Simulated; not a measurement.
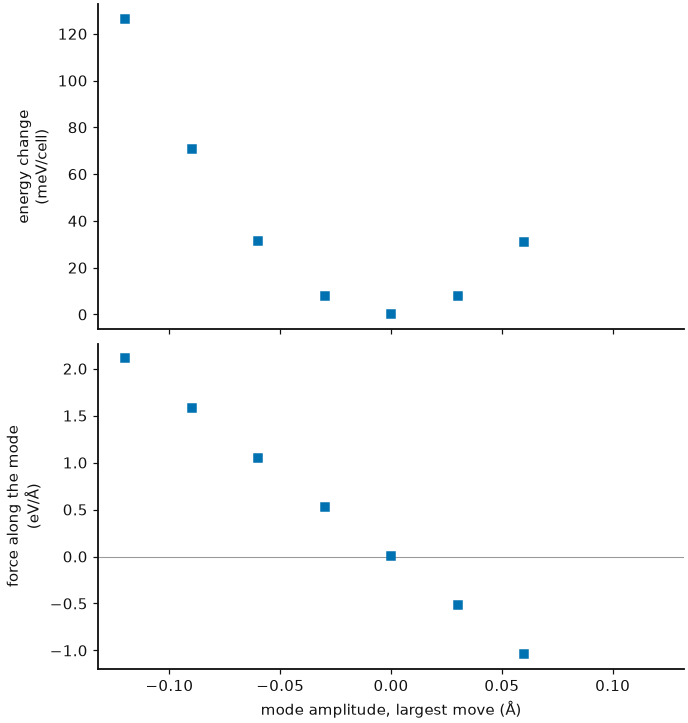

The plot gives the computed energy change and force along the mode against mode amplitude for Ta₂O₅, space group C2 (No. 5).

Starting cell:
```yaml
crystal:
  lattice:
    - [3.01406, -2.56465, 0.00805]
    - [3.01406, 2.56465, 0.00805]
    - [-2.74061, 0.00000, 5.07492]
  atoms:
    - { symbol: Ta, position: [0.22831, 0.15303, 0.29378] }
    - { symbol: Ta, position: [0.84697, 0.77169, 0.70622] }
    - { symbol: O, position: [0.63309, 0.21680, 0.64782] }
    - { symbol: O, position: [0.23643, 0.11382, 0.95965] }
    - { symbol: O, position: [0.27683, 0.72317, 0.50000] }
    - { symbol: O, position: [0.88618, 0.76357, 0.04035] }
    - { symbol: O, position: [0.78320, 0.36691, 0.35218] }
```

Displacement pattern for amplitude 1 (x, y, z for each atom, in the order of the cell):
```csv
atom,x,y,z
Ta1,0.02,0.06,0.29
Ta2,-0.02,0.06,-0.29
O3,0.18,0.10,0.20
O4,-0.27,-0.96,0.08
O5,0.00,0.43,0.00
O6,0.27,-0.96,-0.08
O7,-0.18,0.10,-0.20
```

Calculation: a normal mode of the cell frozen into a crystal at growing amplitude, by plane-wave density functional theory with PAW datasets, free energies less that of the undisturbed cell; scalar-relativistic. Level: r2SCAN, no spin polarisation.

- wave cutoff: 500 eV
- k mesh: 6×6×6
- occupations: Gaussian
- smearing width: 0.05 eV
- k shift: (0, 0, 0) (mesh steps)
- start: relaxed

The points at mode amplitude 0.090 Å, 0.105 Å and 0.120 Å are left out of the plot. What values does the calculation give there?

```
mode amplitude, largest move (Å)  energy change (meV/cell)  force along the mode (eV/Å)
                           0.090                      70.0                        -1.55
                           0.105                      95.2                        -1.81
                           0.120                     124.2                        -2.06
```

Run times: 10 of the runs behind this (r2SCAN single point; inputs of 7 atoms) took 7.6 to 12 s of wall time each (median 9.4 s), on 2 threads of Intel Xeon 6975P-C (Granite Rapids). Launch command: `dft run input.yaml --threads 2 --pin off --max-ram 5120MiB --backend cpu --events-out ev --progress --plain --runs-dir out`. The hosts were shared, and the program was a development build.
